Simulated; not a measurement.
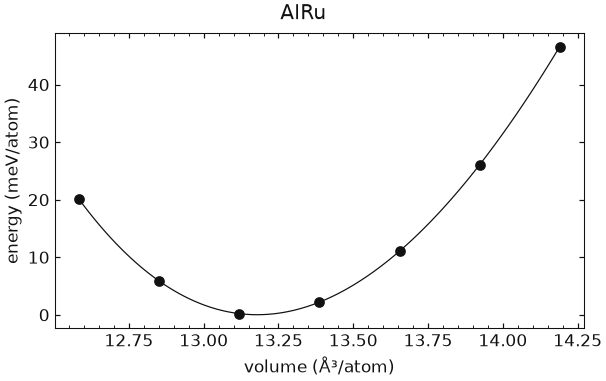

The plot gives the computed energy against volume for AlRu, space group Pm-3m (No. 221).

The given structure:
```xyz
2
Lattice="2.9916 0.0000 0.0000 0.0000 2.9916 0.0000 0.0000 0.0000 2.9916" Properties=species:S:1:pos:R:3 pbc="T T T"
Ru    1.4958    1.4958    1.4958
Al    0.0000    0.0000    0.0000
```

Calculation: plane-wave DFT, no spin polarisation; energies at scaled volumes of the given cell, shape and fractions fixed, counted from the fit's minimum, third-order Birch-Murnaghan fit. Level: PBEsol.

- k mesh: 9×9×9
- occupations: Fermi–Dirac
- smearing width: 0.05 eV
- potentials: built-in PAW
- wave cutoff: 420 eV
- density cutoff: 1680 eV

This calculation gives: equilibrium volume 13.18 Å³/atom and bulk modulus 220 GPa.

Now Ru is replaced by Cu on all its sites, which gives AlCu in the same structure. How do these quantities change?

The equilibrium volume falls from 13.18 to 12.93 Å³/atom (−1.9 %) and the bulk modulus falls from 220 to 127 GPa (−42 %).

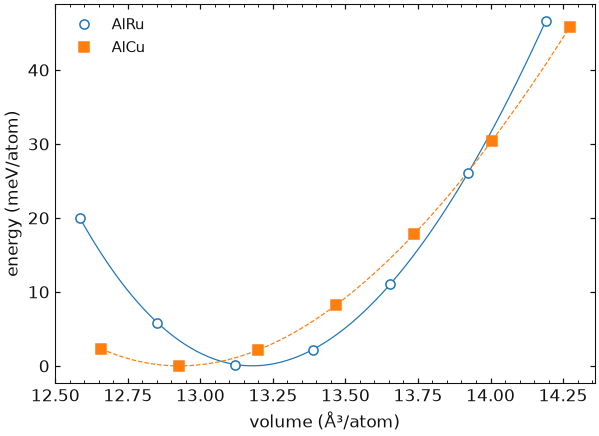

The two results together.

V0 and the bulk modulus come from third-order Birch–Murnaghan fits.

Of two timed runs behind this (PBEsol equation of state; inputs of 2 atoms), the shorter took 6.4 s of wall time and the longer 9.1 s, on one thread of Intel Xeon at 2.3 GHz. The hosts were shared, and the program was a development build.
